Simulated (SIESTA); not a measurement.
**Energy of PbO₂ along an even scaling of the cell**

System: PbO₂ (P4₂/mnm, 6 atoms in the cell).
Method: Kohn-Sham DFT of a periodic cell, PBEsol, PseudoDojo 0.4 standard, converted to PSML, no spin polarisation (SIESTA 5.4.2).

The 7 runs differ only in the geometry, by an even scaling of the cell at fixed fractional positions. The structure derives from a Materials Project entry.

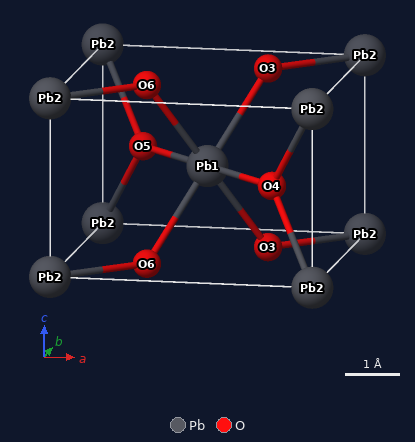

Figure 1. The structure of run 4 (ball-and-stick view of the cell of the calculation, seen slightly off an axis; atoms are numbered from 1 in the order of the input). An atom can appear more than once, as a periodic image.

## Input of run 4
```
SystemName                      PbO2
SystemLabel                     PbO2
NumberOfSpecies                 2
NumberOfAtoms                   6
%block ChemicalSpeciesLabel
  1  82 Pb
  2   8 O
%endblock ChemicalSpeciesLabel

LatticeConstant                 1.0 Ang
%block LatticeVectors
     4.9949598700     0.0000000000     0.0000000000
     0.0000000000     4.9949598700     0.0000000000
     0.0000000000     0.0000000000     3.4090009600
%endblock LatticeVectors
AtomicCoordinatesFormat         Fractional
%block AtomicCoordinatesAndAtomicSpecies
     0.5000000000     0.5000000000     0.5000000000  1  Pb
     0.0000000000     0.0000000000     0.0000000000  1  Pb
     0.6925710400     0.6925710400     0.0000000000  2  O
     0.8074289600     0.1925710400     0.5000000000  2  O
     0.1925710400     0.8074289600     0.5000000000  2  O
     0.3074289600     0.3074289600     0.0000000000  2  O
%endblock AtomicCoordinatesAndAtomicSpecies

%block kgrid.MonkhorstPack
    6   0   0  0.0
    0   6   0  0.0
    0   0   8  0.0
%endblock kgrid.MonkhorstPack
XC.Functional                   GGA
XC.Authors                      PBEsol
PAO.BasisSize                   DZP
PAO.EnergyShift                 0.003 Ry
Mesh.Cutoff                     800 Ry
OccupationFunction              FD
ElectronicTemperature           0.05 eV
MaxSCFIterations                120
SCF.MustConverge                false
SCF.Mixer.Method                Pulay
SCF.Mixer.Weight                0.25
SCF.Mixer.History               8
SCF.DM.Tolerance                5.0e-05
SCF.H.Tolerance                 1.0e-03 eV
WriteForces                     true
Charge.Mulliken                 end
Charge.Hirshfeld                end
Charge.Voronoi                  end
SaveRho                         true
SaveElectrostaticPotential      true
%block PAO.Basis
  Pb 4
  n=6 0 2
    6.155 0.000
  n=6 1 2
    8.826 0.000
  n=5 2 2
    4.164 0.000
  n=6 2 1
    8.826
%endblock PAO.Basis
```

Command:
```bash
siesta < PbO2.fdf > PbO2.out 2>&1
```

Lattice vectors (Å) and fractional positions of run 4:
```
   4.994960    0.000000    0.000000
   0.000000    4.994960    0.000000
   0.000000    0.000000    3.409001
Pb  0.500000  0.500000  0.500000
Pb  0.000000  0.000000  0.000000
O   0.692571  0.692571  0.000000
O   0.807429  0.192571  0.500000
O   0.192571  0.807429  0.500000
O   0.307429  0.307429  0.000000
```

Run 5 has the same physical settings and fractional positions; its lattice vectors (Å) are:
```
   5.028040    0.000000    0.000000
   0.000000    5.028040    0.000000
   0.000000    0.000000    3.431578
```

## Results, with one run withheld

```tsv
run	volume per atom (Å³)	free energy per atom, from the lowest run given (meV)	pressure (GPa)	gap on the mesh (eV)
1	13.325	73.95	17.90	0.00
2	13.609	46.24	13.55	0.10
3	13.892	25.69	9.74	0.08
4	14.176	11.60	6.28	0.00
5	14.459	?	?	?
6	14.743	0.00	0.51	0.00
7	15.026	1.32	−1.90	0.00
```

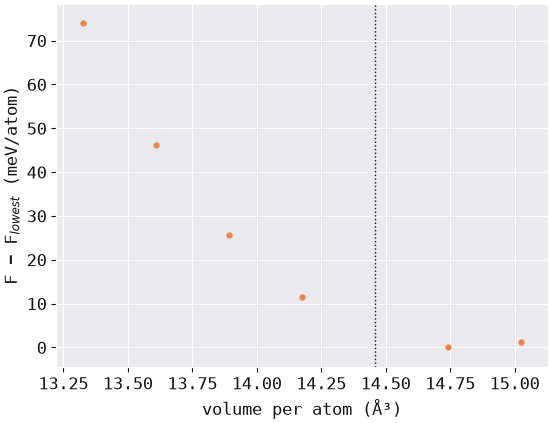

Figure 2. Free energy per atom of the runs given; the dotted line marks run 5.

What should run 5 give?

A cubic polynomial in V^(−2/3) (the Birch–Murnaghan form), fitted to the 6 runs given, misses them by at most 0.03 meV per atom. With x = V^(−2/3) − 0.17128 Å⁻², it reads F = 14.466 + 5461.9 x + 5.1892e+05 x² + 1.2406e+06 x³ (meV per atom). At run 5 it gives 3.24 meV per atom, and the run itself gives 3.28. The slope of the fit gives a pressure −dF/dV of 3.23 GPa there, and the run prints 3.23 GPa. The fit has its minimum at 14.797 Å³ per atom, where V d²F/dV² gives 132 GPa. Cell shape and fractional positions are held, so this is the stiffness under even scaling; the relaxed bulk modulus wasn't computed. The gap on the mesh lies between 0.00 eV (run 1) and 0.10 eV (run 2); run 5 has 0.00 eV. These are gaps of this functional on this mesh, which can miss the band edges; they aren't the measured gap.

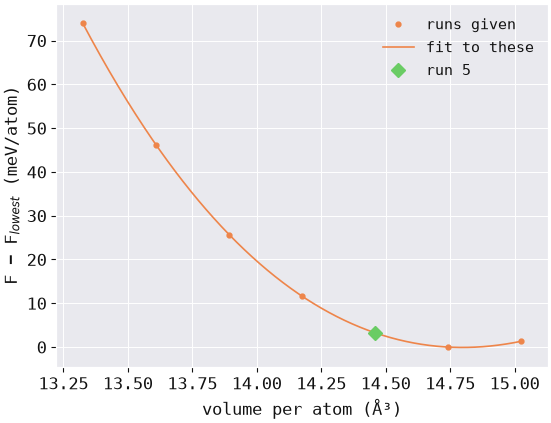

Figure 3. The fit and the withheld run.

## Some lines of the output (run 5)
```
[...]
outcell: Cell volume (Ang**3)        :     86.7544
stepf: Fermi-Dirac step function
siesta: Etot    =     -5604.383063
siesta: FreeEng =     -5604.383388
        iscf     Eharris(eV)        E_KS(eV)     FreeEng(eV)     dDmax    Ef(eV) dHmax(eV)
siesta: E_KS(eV) =            -5612.6876
siesta: E_KS - E_eggbox =     -5612.6876
siesta: Etot    =     -5612.687619
siesta: FreeEng =     -5612.693317
siesta:         Fermi =      -7.107164
siesta: Cell volume =         86.754358 Ang**3
    Orbital volume contribution        =           4.208972 eV
```

Notes: Points of doubt noted for this run: mulliken charges mean little with such far-reaching orbitals. Spin–orbit coupling is left out, which matters for Pb. With a small basis of atomic orbitals these values can differ much from converged plane-wave results.

Timing: 7 timed runs behind this (PBEsol single point; inputs of 6 atoms) needed 2.5 to 3.3 min of wall time each (median 2.7 min), on one thread of AMD EPYC 7R43 (Zen 3). The hosts were shared with other jobs, which can slow a run.
